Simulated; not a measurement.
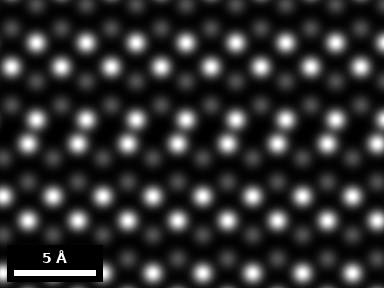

Z-contrast image of SiNi (Pmmn, No. 59) along [010]. Simulated incoherent Z contrast: every atom adds Z^1.7 spread by a probe of 0.96 Å full width; channelling and multiple scattering are left out.

One planar defect was built into the perfect crystal by geometry alone, without relaxation. Host structure: coordinates from a relaxation with DFT, PAW plane waves, pbe.

Question: Where does the periodic pattern break, and how?

Answer: A planar fault (a stacking fault or antiphase boundary) runs horizontally about 8 Å below the top edge. The part above it is shifted along the boundary by 2/3 of the 3.07 Å repeat of the rows (2.0 Å to the right, the same as 1.0 Å to the left); both parts keep the same orientation.

Time and hardware: the run behind this (4 atoms in its input) took 4.5 min of wall time on 2 threads (processor not recorded). The program was a development build.
